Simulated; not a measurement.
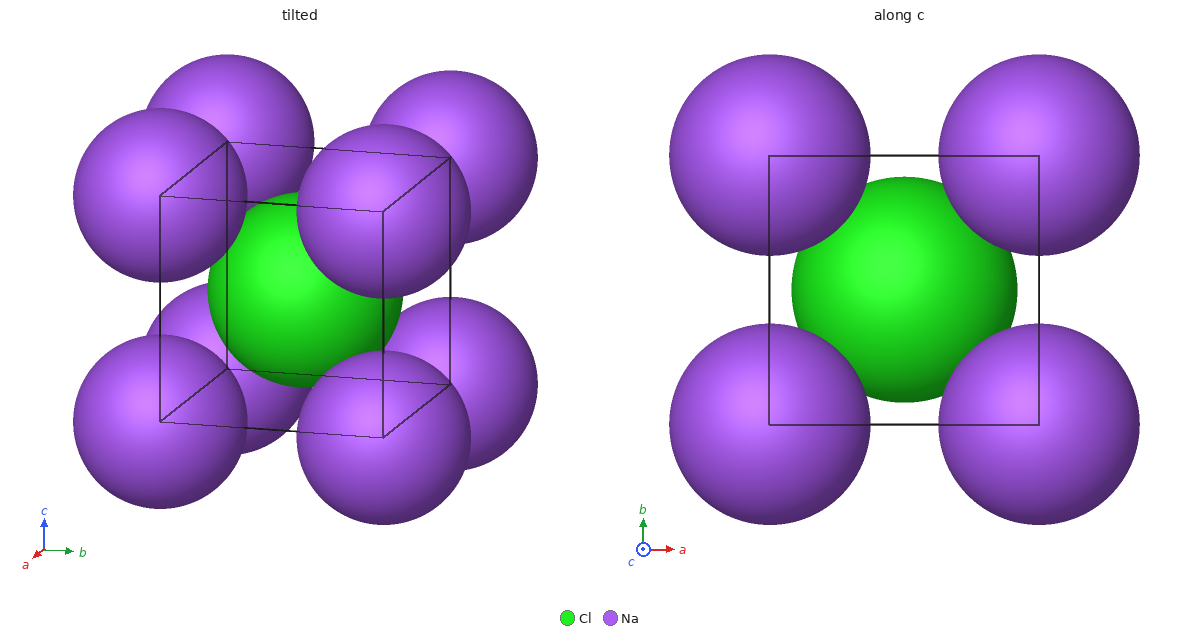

NaCl, caesium chloride (CsCl, B2) type, space group Pm-3m (No. 221), a = 3.502 Å, b = 3.502 Å, c = 3.502 Å, α = 90.00°, β = 90.00°, γ = 90.00°. Space-filling drawing of the structure, looking slightly off an axis and along the c axis. The wireframe shows the conventional unit cell. The cell is a structure listed in the Materials Project. Other forms of this composition are known.

One fixed geometry was run with a growing share of exact exchange in a hybrid functional, screened with ω = 0.2 Å⁻¹. Alike in all runs: unnamed code; functional HSE06 form with a typed share of exact exchange; potentials built-in PAW; cutoff 420 eV; k mesh 4 × 4 × 4 on the run's cell of 2 atoms; occupations fermi-dirac, width 0.05 eV; no spin polarisation; no spin-orbit coupling.

| share of exact exchange | gap (eV) | pressure (GPa) |
| --- | --- | --- |
| 0.05 | 4.24 | 0.1 |
| 0.10 | ? | ? |
| 0.15 | 4.77 | -0.1 |
| 0.20 | 5.04 | -0.3 |
| 0.25 | 5.32 | -0.4 |
| 0.30 | 5.59 | -0.5 |
| 0.40 | 6.15 | -0.7 |
| 0.50 | 6.72 | -0.9 |

Q: How fast does the gap grow with the share, and what belongs in the row left out?

A: The line is gap = 3.95 eV + 5.52 eV × share, which gives 4.50 eV at 0.10. The run gave 4.50 eV and a pressure of 0.0 GPa.

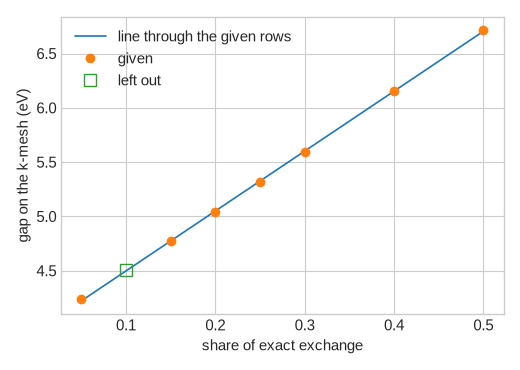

Gap against the share of exact exchange. Gaps are the least found among the computed k-points, which can miss the band edges.

Caveat: the k mesh is coarse (spacing up to 0.45 Å⁻¹), so the values aren't converged, least of all with exact exchange; the PAW data sets were made with another functional, which shifts forces and pressure a little.

Run times: 8 timed runs behind this (inputs of 2 atoms) took 8 to 9.8 s of wall time each (median 8.8 s), on 2 threads of Intel Xeon at 2.7 GHz. Launch command: `dft run input.yaml --threads 2 --pin off --max-ram 5632MiB --backend cpu --events-out ev --progress --plain --runs-dir out`. The hosts were shared with other jobs. The program was a development build.
